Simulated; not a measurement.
## Run report: SrGd2Al2O7, molecular dynamics (part 5 of 5)

SrGd2Al2O7 (disordered cell, 12 atoms in the cell); DFT PBE, scalar-relativistic, plane waves, PAW, spin-polarised; cutoff 420 eV, 1×1×1 k-mesh, Gaussian smearing of 0.1 eV, collinear spins. The structure derives from a Materials Project entry. It belongs to a series of runs on one base structure; here: quench, thermostat set-point from 3794 to 300 K.

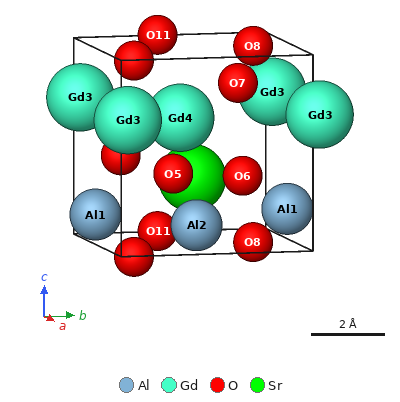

Figure 1. The geometry at step 128 of the log (spheres-only view of the cell of the calculation, seen slightly off an axis; atoms are numbered from 1 in the order of the input).

**Trajectory as extended XYZ, continued**
```
12
Lattice="5.4261 0.0000 0.0000 0.0000 5.4261 0.0000 0.0000 0.0000 5.4261" Properties=species:S:1:pos:R:3:forces:R:3 step=16 time_fs=32.0 energy=-27266.72851 temperature=4727.1 pressure_GPa=21.86
Al    2.0289    5.8316    0.9270   -0.3332  -5.1597  -0.7204
Al    3.4687    2.1762    0.6298   -0.9313   3.6200   1.5433
Gd    5.0494    0.0069    3.6966    0.8487   0.1484   1.5529
Gd    2.2831    2.8482    3.5643   -0.2846   1.4269   0.7557
O     3.7974    1.9968    2.5023    1.1777  -0.2773  -1.5738
O     2.1108    4.3161    1.9464    0.8325  -1.3270   1.1274
O     4.2228    3.4234    5.1238   -1.0124  -0.2449  -2.3800
O     1.4234    4.8667    4.9126   -2.3734   0.0198  -1.6086
O     1.1068    1.1219    2.2334   -1.1178  -0.4524   3.4632
O     3.7983    0.6230    5.6979    1.2547  -2.3286  -0.7920
O     1.7744    1.9819    5.5904    2.7424   0.0431  -2.7595
Sr    0.3280    2.8994    1.2405   -0.8033   4.5318   1.3919
12
Lattice="5.4261 0.0000 0.0000 0.0000 5.4261 0.0000 0.0000 0.0000 5.4261" Properties=species:S:1:pos:R:3:forces:R:3 step=32 time_fs=64.0 energy=-27264.50180 temperature=4362.4 pressure_GPa=16.65
Al    1.8522    5.5112    0.8881    2.1327   3.1707  -0.6192
Al    3.3387    2.4147    0.8317   -1.6618  -1.9417  -3.1798
Gd    4.8489    0.2014    3.6909    1.4240  -0.2503   1.0133
Gd    2.3840    2.6349    3.4871   -4.4892   2.1176   5.6598
O     3.8172    2.0657    2.4284    4.7966  -1.0097  -2.0393
O     2.2044    4.0921    1.9979    1.2361   1.8269  -2.7291
O     4.2507    3.4382    4.4773   -0.4650  -0.1534   3.2316
O     1.3322    5.1592    4.5797   -0.4734  -2.2246   2.4503
O     1.1929    1.1909    2.4955   -1.2053  -1.6646  -2.1017
O     4.0684    0.5470    6.1138   -2.0105   0.9977  -2.2448
O     1.6340    2.0316    5.4963    3.9395  -0.8567   0.7370
Sr    0.3583    3.2309    1.1866   -3.2237  -0.0118  -0.1781
12
Lattice="5.4261 0.0000 0.0000 0.0000 5.4261 0.0000 0.0000 0.0000 5.4261" Properties=species:S:1:pos:R:3:forces:R:3 step=48 time_fs=96.0 energy=-27266.67591 temperature=3121.6 pressure_GPa=20.48
Al    2.1249    5.3647    0.7336   -1.4215   2.8293  -1.9784
Al    3.1680    2.3640    0.5148   -1.7366  -3.6060   7.9147
Gd    4.8818    0.3240    3.8763    3.1928  -1.3451  -1.8556
Gd    2.4532    2.6106    3.5388   -3.1403   1.4719  -3.8957
O     4.0776    2.4550    2.1409   -3.5072  -3.4563   1.5503
O     2.2722    4.1479    1.8307    0.8966  -2.2851   1.1335
O     3.8968    3.3014    4.9277    2.4292   2.9068  -4.0026
O     1.1245    4.4018    4.7305    0.1408   2.3532  -0.5483
O     1.0328    0.9821    2.4085    0.2120   0.0738   0.5918
O     3.7414    0.5378    5.6402   -0.4778   1.2609   1.1756
O     1.5953    1.7816    5.4602    0.1569  -1.0679   0.1108
Sr    0.1625    3.3592    1.1084    3.2551   0.8645  -0.1956
12
Lattice="5.4261 0.0000 0.0000 0.0000 5.4261 0.0000 0.0000 0.0000 5.4261" Properties=species:S:1:pos:R:3:forces:R:3 step=64 time_fs=128.0 energy=-27265.75143 temperature=4366.2 pressure_GPa=14.53
Al    2.1792    5.4811    0.7390   -0.3550   0.6309  -0.4855
Al    3.1764    2.2184    0.6475    4.5949   1.9736   0.2675
Gd    4.9430    0.1908    3.9041   -0.2977   0.5315  -0.5805
Gd    2.4698    2.6326    3.3497   -0.3051   0.6573   1.7006
O     4.0812    1.9084    2.2847   -1.1327   3.7149   2.7621
O     2.5370    4.3735    1.9686    0.6209  -4.6447   0.6329
O     4.0925    3.5849    4.9232   -2.3824  -2.9779   0.1714
O     1.0292    4.7011    4.8896    2.6165  -0.9341   1.1142
O     1.1130    0.7835    2.3593    0.2432   1.4516  -0.1631
O     4.0063    0.6133    6.1891   -1.5674  -1.5349  -5.2325
O     1.7627    1.6382    5.2988   -0.2375   1.7694   0.2699
Sr    0.3614    3.3877    1.2564   -1.7978  -0.6375  -0.4571
12
Lattice="5.4261 0.0000 0.0000 0.0000 5.4261 0.0000 0.0000 0.0000 5.4261" Properties=species:S:1:pos:R:3:forces:R:3 step=80 time_fs=160.0 energy=-27266.03195 temperature=3072.8 pressure_GPa=15.31
Al    2.2998    5.5130    0.7695   -1.3628  -1.0848  -0.0231
Al    3.4744    2.2728    0.7815    1.4408   2.3956  -1.2098
Gd    4.9376    0.0049    3.9809    2.8915  -2.1370   0.0129
Gd    2.5041    2.6014    3.3955   -0.7221  -0.7527   4.1068
O     4.3060    1.6502    2.9946   -1.5020   2.5767  -2.6264
O     2.9807    3.8867    1.9333   -0.0767   1.6741  -2.7786
O     4.2059    3.7607    5.0175   -0.6116  -5.3629   0.6006
O     1.4865    4.6561    4.8005   -0.1415   0.7848   0.9298
O     1.1136    0.8227    2.1771    2.6664  -0.2386  -1.0390
O     3.9942    0.5253    5.8360   -0.4901   3.6880   2.1289
O     2.0203    2.0659    5.3952   -1.4743  -2.2242   1.2935
Sr    0.5017    3.1330    1.3273   -0.6177   0.6811  -1.3960
12
Lattice="5.4261 0.0000 0.0000 0.0000 5.4261 0.0000 0.0000 0.0000 5.4261" Properties=species:S:1:pos:R:3:forces:R:3 step=96 time_fs=192.0 energy=-27266.48547 temperature=1626.0 pressure_GPa=15.17
Al    2.2281    5.2617    0.8764    2.2258   1.5634  -0.2169
Al    3.4752    2.4263    0.8216   -1.0846  -3.6314   2.7394
Gd    5.0629   -0.0806    4.0822   -0.7496   0.7441  -0.9738
Gd    2.5051    2.5027    3.6154    0.6417  -0.7830  -1.1987
O     4.2412    1.8472    2.4869    0.8887  -0.3547   0.3325
O     3.0107    3.8073    1.9108   -1.9146   1.6590  -1.8445
O     4.1051    3.2118    4.9158    2.4678   1.6924  -0.9740
O     1.6448    4.8765    4.5999   -1.5461  -1.8667   1.6817
O     1.5254    0.7757    2.1269   -1.3558   0.0655   2.0925
O     3.7817    0.4241    5.8963    2.5375   1.9940  -2.0589
O     1.7725    2.0239    5.5181    2.3556  -1.7357  -1.4861
Sr    0.6916    3.1122    1.3166   -4.4663   0.6529   1.9068
12
Lattice="5.4261 0.0000 0.0000 0.0000 5.4261 0.0000 0.0000 0.0000 5.4261" Properties=species:S:1:pos:R:3:forces:R:3 step=112 time_fs=224.0 energy=-27267.56252 temperature=3405.4 pressure_GPa=15.12
Al    2.5473    5.5482    0.7853   -2.8272  -3.8362  -0.2026
Al    3.4405    2.1799    0.7904    4.1519   5.8506  -0.0279
Gd    5.2842    0.0827    3.8887    0.3837  -1.5163  -1.0996
Gd    2.5932    2.3912    3.5478    2.2509   2.1180   0.3096
O     4.4387    1.7826    2.3956   -2.9091   0.0667  -1.8724
O     2.8712    4.0038    1.7199    0.5783  -0.3310   0.4696
O     4.3715    3.2598    4.7618    0.0581   0.4057   1.0523
O     1.5538    4.8144    4.9015   -0.3166  -0.3684   0.4489
O     1.4210    0.9917    2.4880    1.3384  -1.1874  -1.8456
O     3.9545    0.7290    5.3163   -0.6187   0.0424   2.2177
O     1.9133    2.0164    5.4791   -1.1837  -1.7591   1.8966
Sr    0.5632    3.2562    1.3781   -0.9064   0.5150  -1.3468
12
Lattice="5.4261 0.0000 0.0000 0.0000 5.4261 0.0000 0.0000 0.0000 5.4261" Properties=species:S:1:pos:R:3:forces:R:3 step=128 time_fs=256.0 energy=-27267.45802 temperature=2102.4 pressure_GPa=8.24
Al    2.6721    5.3797    0.8485   -1.3437   2.7247  -0.6560
Al    3.7389    2.5517    0.6016   -4.7396  -1.2916  -1.8276
Gd    5.3909    0.1971    3.7661    0.3391  -1.4929   1.3437
Gd    2.6359    2.3622    3.4513    0.8750   0.5687   2.2544
O     4.2214    1.7722    2.1072    0.5368  -0.9774   0.7117
O     3.1453    4.0002    1.8591    0.2199   0.3853  -0.9181
O     4.4476    3.5461    4.5903   -0.5470  -1.7505   1.0364
O     1.4317    4.7206    5.2313   -0.6313  -0.3462  -1.2703
O     1.4896    0.9623    2.3183    0.1735  -1.6077   1.2022
O     3.9926    0.7178    5.2350   -0.5490   1.6311   0.6252
O     1.8566    1.9133    5.6653    2.5778   1.1352  -1.3788
Sr    0.4791    3.2304    1.5138    3.0883   1.0213  -1.1226
12
Lattice="5.4261 0.0000 0.0000 0.0000 5.4261 0.0000 0.0000 0.0000 5.4261" Properties=species:S:1:pos:R:3:forces:R:3 step=144 time_fs=288.0 energy=-27268.21960 temperature=1251.4 pressure_GPa=9.22
Al    2.5302    5.6743    0.7362    0.8067  -0.3041   0.5122
Al    3.4013    2.9020    0.5842    2.1816  -1.9743  -0.9157
Gd    5.3831    0.2640    3.8594   -0.6739  -1.7833  -0.2387
Gd    2.6665    2.3490    3.5041    1.3605   0.0433  -1.3421
O     4.1137    1.7381    2.0677    0.3660   0.9689  -0.1753
O     3.5497    4.2656    1.5812   -1.6681   1.0869   0.1968
O     4.2502    3.4207    4.4387    0.5339   0.5506   0.8678
O     1.4242    4.6052    5.0952    0.3288   0.3196   0.3791
O     1.5451    0.6116    2.2671   -0.4360   0.2347   0.5363
O     3.9232    0.9210    5.1440    0.4433  -0.3415  -0.2463
O     1.9978    1.9272    5.5167   -2.3705   1.0622   1.4163
Sr    0.5679    3.1996    1.5053   -0.8722   0.1368  -0.9903
12
Lattice="5.4261 0.0000 0.0000 0.0000 5.4261 0.0000 0.0000 0.0000 5.4261" Properties=species:S:1:pos:R:3:forces:R:3 step=160 time_fs=320.0 energy=-27267.24852 temperature=1408.0 pressure_GPa=12.57
Al    2.6761    5.7340    1.0297   -1.9626  -0.0304   0.1408
Al    3.4036    2.9691    0.4172   -0.4576   0.6888   3.7091
Gd    5.3853    0.2151    3.9526   -0.3669  -2.1244   1.5493
Gd    2.6566    2.3808    3.5312    0.0788  -0.7036  -1.2318
O     4.0596    1.7394    2.2303   -0.1206  -0.6408  -0.8539
O     3.5987    4.2895    1.5846   -0.9205  -0.8033   1.3031
O     4.4892    3.3404    4.6115    0.5781   0.1776  -1.4161
O     1.6283    4.8155    5.2368   -1.5526  -0.9864  -0.5158
O     1.2976    0.6354    2.3994    2.1769   0.8529  -0.8512
O     3.7598    0.6884    5.1949    1.7747   2.9325  -1.6167
O     1.9192    2.1159    5.7330    0.3742  -0.7455  -0.3744
Sr    0.3922    3.1320    1.4594    0.3980   1.3824   0.1576
12
Lattice="5.4261 0.0000 0.0000 0.0000 5.4261 0.0000 0.0000 0.0000 5.4261" Properties=species:S:1:pos:R:3:forces:R:3 step=176 time_fs=352.0 energy=-27267.99178 temperature=1087.1 pressure_GPa=9.58
Al    2.6191    5.7634    1.1124   -0.1104   0.0562  -1.0572
Al    3.4437    2.7702    0.6218   -1.7283  -0.4007  -0.5045
Gd    5.3998    0.1282    4.1047   -0.2660  -0.2317  -0.1120
Gd    2.6375    2.4415    3.5253    1.4432  -0.1873  -0.3846
O     4.0268    1.5524    1.8742   -0.1483   1.1951   2.6076
O     3.3828    4.1635    1.7205   -0.9765   0.2393  -0.2138
O     4.4185    3.5199    4.4471   -0.3531   0.5919   1.0872
O     1.4618    4.6685    5.3467    0.3325   0.9941  -0.2563
O     1.5496    0.7880    2.5340   -1.0801  -1.0678   1.7511
O     3.7625    1.2529    5.1255    0.7124  -2.5397  -2.5302
O     1.7431    1.9854    5.8699    1.9089  -0.1720  -1.6775
Sr    0.3655    3.1846    1.3904    0.2659   1.5228   1.2903
12
Lattice="5.4261 0.0000 0.0000 0.0000 5.4261 0.0000 0.0000 0.0000 5.4261" Properties=species:S:1:pos:R:3:forces:R:3 step=192 time_fs=384.0 energy=-27267.73915 temperature=987.5 pressure_GPa=15.30
Al    2.7881    5.8231    0.9719   -1.3621  -0.8140   0.2078
Al    3.2565    2.9272    0.5551    0.5674  -2.3959   1.2631
Gd    5.4139    0.0897    4.1737    0.4857  -0.3742  -0.9574
Gd    2.7034    2.4665    3.4413    0.8220  -1.5490   0.2170
O     4.0260    1.6386    1.9919   -0.1745   0.6918  -1.0416
O     3.2996    4.1721    1.6417   -0.8267   1.9867   3.5028
O     4.3113    3.6616    4.9294    1.8891  -0.8846  -3.1142
O     1.5137    4.8172    5.3982    0.3695  -0.9818   0.3958
O     1.4764    0.6932    2.7579    0.8715   0.8607  -1.2704
O     3.7132    0.9215    4.8832   -0.8141   1.7110   0.5555
O     1.8384    1.9263    5.8214   -0.0323   0.9448  -0.3483
Sr    0.4888    3.3015    1.3920   -1.7952   0.8049   0.5900
12
Lattice="5.4261 0.0000 0.0000 0.0000 5.4261 0.0000 0.0000 0.0000 5.4261" Properties=species:S:1:pos:R:3:forces:R:3 step=208 time_fs=416.0 energy=-27268.23894 temperature=898.3 pressure_GPa=14.83
Al    2.4909    5.8143    1.0087    0.8000   0.0403  -0.7171
Al    3.4560    2.8667    0.6981   -2.6524  -0.7675  -2.2808
Gd    5.4563   -0.0332    4.1669   -1.6589   2.3308  -1.1539
Gd    2.7593    2.4987    3.4263    0.2872  -0.7047   2.6263
O     4.1662    1.9923    1.9688    0.9928  -2.4432   1.8196
O     3.1584    4.1623    1.9895   -0.4705   1.3219  -1.9990
O     4.4029    3.5520    4.7682    0.0186   0.5562   0.0698
O     1.4736    4.7215    5.4123    1.0397   0.7045  -0.4040
O     1.6877    0.7573    2.5720   -1.5334   0.3044   0.3083
O     3.8721    1.0844    5.1992    0.8455  -1.7990  -0.5130
O     1.8303    2.0240    5.5778    0.3234   1.0123   1.2070
Sr    0.4204    3.3535    1.3526    2.0076  -0.5555   1.0366
12
Lattice="5.4261 0.0000 0.0000 0.0000 5.4261 0.0000 0.0000 0.0000 5.4261" Properties=species:S:1:pos:R:3:forces:R:3 step=224 time_fs=448.0 energy=-27268.61974 temperature=589.8 pressure_GPa=11.85
Al    2.3555    5.9742    0.9682    1.7905  -2.2237   0.4111
Al    3.4054    2.8456    0.6074   -0.1825   0.7144   2.6862
Gd    5.4446   -0.0233    4.1519   -1.5562   0.8325  -0.5805
Gd    2.8312    2.4761    3.4639   -0.0812  -0.5323   0.0786
O     4.1002    1.8162    1.9263   -0.2628   0.2489   0.0909
O     3.1744    4.2897    1.8759   -0.4652  -0.7037  -0.0485
O     4.3744    3.3931    4.7830    2.0535   1.5787  -1.4568
O     1.5995    4.7322    5.3491   -1.2074   0.2156  -0.3391
O     1.2711    0.9401    2.5375    1.1537   0.0844  -0.7339
O     3.8144    0.8660    5.1081    0.3150  -0.1539  -0.4253
O     1.9289    2.1120    5.5945   -2.0815   0.3064   0.5885
Sr    0.4467    3.3744    1.4864    0.5241  -0.3674  -0.2711
12
Lattice="5.4261 0.0000 0.0000 0.0000 5.4261 0.0000 0.0000 0.0000 5.4261" Properties=species:S:1:pos:R:3:forces:R:3 step=240 time_fs=480.0 energy=-27268.90131 temperature=658.3 pressure_GPa=11.63
Al    2.4958    5.8925    0.9540    0.1871   0.9508   0.3208
Al    3.3956    2.9830    0.6604    1.6624  -0.0605   0.8619
Gd    5.4235    0.0383    4.1912   -0.7192   2.0502  -1.8268
Gd    2.9038    2.4816    3.5297   -0.7707  -1.3937  -0.0971
O     4.0701    1.7521    1.9151   -0.0614   1.3666  -0.6953
O     3.1282    4.3422    1.7441    0.3733  -0.2298   1.2426
O     4.6321    3.5567    4.8569   -1.6825  -1.3461   0.2798
O     1.5095    4.8286    5.3272    0.2274  -0.2366   0.7731
O     1.3212    0.9965    2.5326    0.9672  -0.2855   0.1971
O     3.5977    0.8799    4.9037    1.1260   0.1162  -0.3643
O     1.9273    2.2172    5.7485   -1.2483  -0.2609  -0.0923
Sr    0.5244    3.4577    1.6118   -0.0614  -0.6709  -0.5998
```

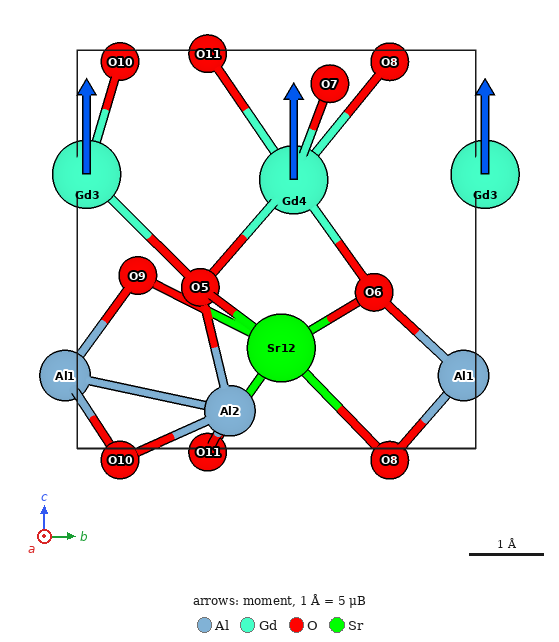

Figure 2. Magnetic moments of the sites as blue arrows (ball-and-stick view of the cell of the calculation, along the a axis; atoms are numbered from 1 in the order of the input); small moments hardly show. The run is collinear, so the axis drawn is arbitrary. Site moments: Gd4 (6.67 μB); Gd3 (6.59 μB). They are counted near the atoms and needn't add up to the moment of the cell.

This output came from the following input.

**The input**
```yaml
crystal:
  lattice:
    - [5.4261195629, 0.0, 0.0]
    - [0.0, 5.4261195629, 0.0]
    - [0.0, 0.0, 5.4261195629]
  atoms:
    - { symbol: Al, position: [0.3974340579, 0.9697697211, 0.1831111861] }
    - { symbol: Al, position: [0.5877079792, 0.3833799243, 0.0947351717] }
    - { symbol: Gd, position: [0.9293429713, 0.0238018716, 0.6881994371], spin: 7.47 }
    - { symbol: Gd, position: [0.427041942, 0.5434736649, 0.6743606434], spin: 7.47 }
    - { symbol: O, position: [0.6977695307, 0.3092033648, 0.4044787597] }
    - { symbol: O, position: [0.4658625462, 0.7453718526, 0.3920504246] }
    - { symbol: O, position: [0.6843377176, 0.634314019, 0.9154307335] }
    - { symbol: O, position: [0.1933297468, 0.7845467151, 0.9706109443] }
    - { symbol: O, position: [0.1915568615, 0.1523913701, 0.4341709098] }
    - { symbol: O, position: [0.7070429518, 0.1076419838, 0.9711794556] }
    - { symbol: O, position: [0.3019896074, 0.3275480112, 0.9908605178] }
    - { symbol: Sr, position: [0.0344725945, 0.5122789818, 0.2522354813] }
basis:
  ecutwfc: 420
kpoints:
  mp_grid: { grid: [1, 1, 1] }
hamiltonian:
  xc: pbe
scf:
  occupations: { method: gaussian, width: 0.1 }
  lower_state_search: "off"
  convergence: { dr2_threshold: 1.0e-06 }
output:
  forces: true
  stress: true
  eigenvalues: true
  populations: true
magnetization:
  spin_polarized: true
md:
  timestep: 2.0
  n_steps: 240
  ensemble: nvt_langevin
  friction: 0.04
  temperature: 3794
  initial_velocities: maxwell_boltzmann
  seed: 61353
  temperature_schedule: [{ n_steps: 240, end_temperature: 300 }]
```

Launch command:
```bash
dft run input.yaml --threads 8 --pin off --max-ram 14336MiB --backend cpu --events-out ev --progress --plain --runs-dir out
```

**Results in brief**

```csv
quantity,value
outcome,finished
mean temperature over the second half,1214 K
trajectory,"240 steps, 480 fs"
ensemble,nvt_langevin
temperature in the input,3794 K
time step,2.0 fs
electrons treated,94
potential energy (free energy of the electrons) (last step),−27268.9013 eV
Fermi energy (last step),10.469 eV
gap on the k-point mesh (last step),2.33 eV
net moment of the cell (last step),14.00 μB
integrated absolute moment (last step),14.04 μB
pressure (without the kinetic term) (last step),10.95 GPa
largest force (length of the vector) (last step),2.839 eV/Å
hardware,"8 threads of Arm Neoverse V1, 24 GiB of memory available, shared host"
wall time,2.7 min (CPU time 16 min)
peak memory,0.46 GiB
```

**Notes**

The k-point mesh is coarse (a preliminary or cheap run), so energies and forces are approximate. The electronic state found may not be the lowest one. The program warns: the SCF threshold is loose for the printed forces; the SCF threshold is looser than advised for the printed stress. The mesh needn't hold the band edges, so the true gap of this method can differ. Semilocal DFT without U tends to delocalise the f electrons of such compounds and to underestimate the gap. So short a trajectory is not equilibrated. The logged temperature at the start can lie below the typed one, since it is counted over all degrees of freedom. The thermostat's set value was ramped during the run, so the run isn't at equilibrium.
